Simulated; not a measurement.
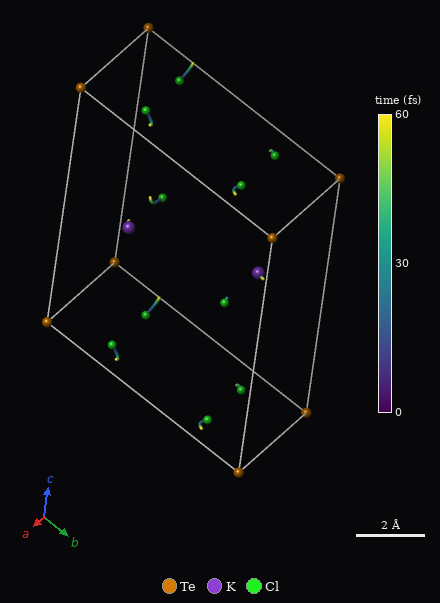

A Born-Oppenheimer molecular dynamics run of a 9-atom cell of K2TeCl6 (set up in I4/mmm), 60 fs long. Dots mark each atom's position at evenly spaced times, coloured by time; spheres stand at the starting positions. Seen slightly off an axis in the reduced simulation cell.

Method: DFT, PAW plane waves, PBE. Set-up: plane-wave cutoff 420 eV; k-point mesh 3 × 3 × 3; Fermi-Dirac smearing 0.05 eV; constant energy (NVE); velocities drawn for 2000 K; time step 3 fs.

Q: What do the traces tell about the motion?

A: In the second half of the run the atoms are, in the root-mean-square, this far from where they began (common drift taken out): Cl 0.42 Å, K 0.30 Å, Te 0.09 Å. The run lasts only 60 fs, too short to tell vibration from diffusion. The total energy stays between 0 and 0.4 meV per atom of its start. A straight-line fit has a slope that amounts to +0.4 meV per atom over 60 fs (0.3 % of the mean kinetic energy), and the ripple about it is under 0.1 % of the kinetic energy's fluctuation. With a drift under 2 % and a ripple under 7 %, the integration is accurate.

The run took roughly 3 core-minutes on a shared host.
